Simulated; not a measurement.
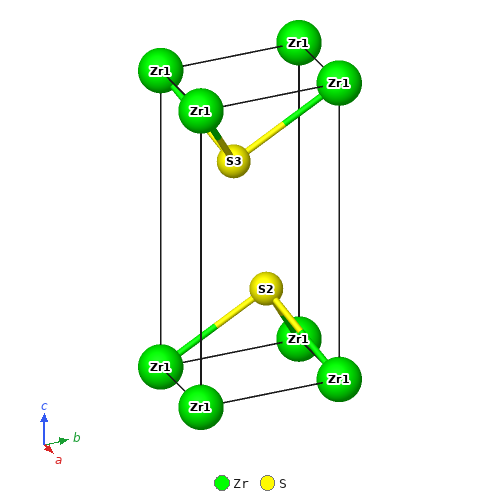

The system is ZrS₂ (P-3m1, No. 164; 3 atoms in the cell); the picture shows the reference structure. The energy is mapped over the lattice constants a and c of the conventional cell. The first coordinate is: lattice constant a (and b); the second: lattice constant c. Nothing is relaxed (fractional coordinates fixed). The scan uses a 7 × 7 grid. Energies: meV/atom, counted from the lowest grid point. The band gap closes in part of the range. Method: DFT PBEsol, scalar-relativistic, plane waves, PAW. Settings: cutoff 420 eV, k-mesh 9×9×6 in the order of the run's cell vectors, gaussian smearing 0.05 eV, no spin polarisation.

Its coordinates:

```
CELL_PARAMETERS angstrom
3.62822 0.00000 0.00000
-1.81411 3.14213 0.00000
0.00000 0.00000 5.88612
ATOMIC_POSITIONS crystal
Zr 0.00000 0.00000 0.00000
S 0.33333 0.66667 0.24681
S 0.66667 0.33333 0.75319
```

Range: lattice constant a (and b) from 3.374 to 3.882 Å; lattice constant c from 5.180 to 6.593 Å.

> Predict the map.

The lowest grid point is at lattice constant a (and b) = 3.628 Å, lattice constant c = 5.886 Å. No other kind of well shows on this grid. The highest grid point, lattice constant a (and b) = 3.374 Å, lattice constant c = 5.180 Å, lies 587 meV/atom above the lowest. Round the minimum the valley is strongly tilted: raising lattice constant a (and b) shifts the best value of lattice constant c downwards (coupling k₁₂/√(k₁₁k₂₂) about 0.6).

```csv
"lattice constant c ↓, lattice constant a (and b) →",3.374,3.459,3.544,3.628,3.713,3.797,3.882
6.593,145,99,90,115,169,248,349
6.357,129,63,39,52,97,168,262
6.122,144,56,15,14,46,107,192
5.886,193,81,19,0,17,66,140
5.651,280,141,55,15,14,47,109
5.415,410,239,125,60,38,53,99
5.180,587,379,233,140,94,87,115
```

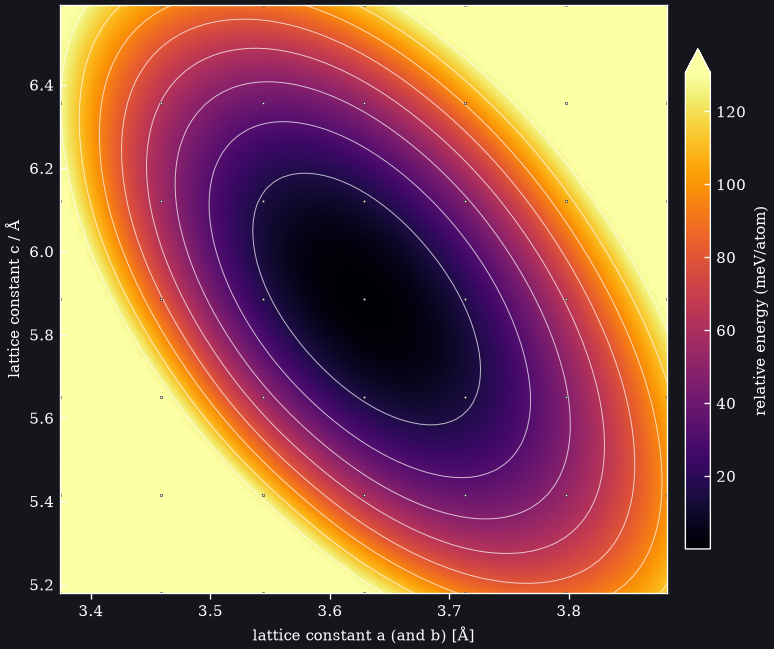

Drawn: a smooth colour map with a few white contour lines, dots at the grid points, one colour for all values above the top of the scale. Between grid points the surface is interpolated.

Each point was launched as `dft run input.yaml --threads 1 --pin off --max-ram 2048MiB --backend cpu --events-out ev --progress --plain --runs-dir out`. The whole map (49 points run) took 6.4 min on 1 thread of Arm Neoverse N1, on a shared host.

PAW datasets: the set soft_1.
